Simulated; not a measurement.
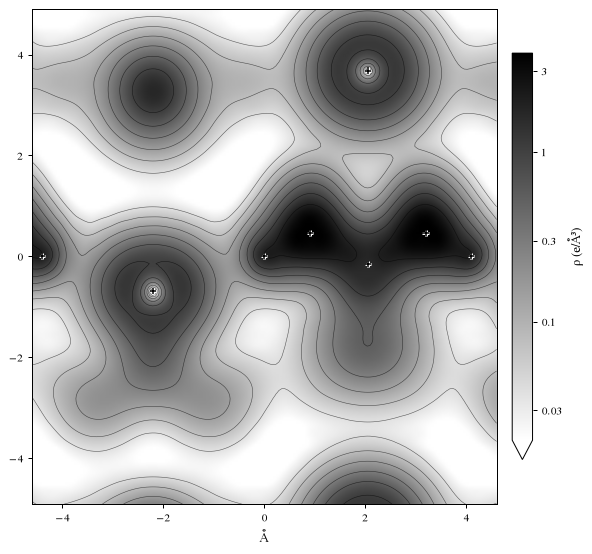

The valence electron density on a plane through atoms (crosses mark nuclei in the plane).

These are results of DFT PBE+D3(BJ), scalar-relativistic, plane waves, PAW, not measurements.

Candidates:
A. H$_{4}$CSN$_{2}$, a = 7.35 Å, b = 8.51 Å, c = 5.40 Å, α = 90.00°, β = 90.00°, γ = 90.00°. Space group Pnma; changed on purpose from its base cell (volume × 0.97, shape and atoms relaxed).
B. CaP$_{2}$Ru$_{2}$, a = 4.04 Å, b = 4.04 Å, c = 9.55 Å, α = 90.00°, β = 90.00°, γ = 90.00°. Space group I4/mmm; a cell that goes back to a database of computed crystals (as listed there, or changed since), not necessarily the ambient phase; computed without spin polarisation.

Question: Which system is this?

Answer: Candidate A: H$_{4}$CSN$_{2}$ on the (101̄) plane of the conventional cell, which holds H, C, S and N. N–H (1.03 Å): ρ is about 2.9 e/Å³ halfway. C–N (1.34 Å): ρ at the midpoint is about 2.5 e/Å³.

Wall times: PBE+D3(BJ) fixed-volume relaxation (32 atoms), 90 s on 8 threads; PBE+D3(BJ) cell relaxation (5 atoms), 98 s on 2 threads. They ran on Arm Neoverse V1. This isn't a like-for-like benchmark. The hosts were shared with other jobs. The program was a development build.
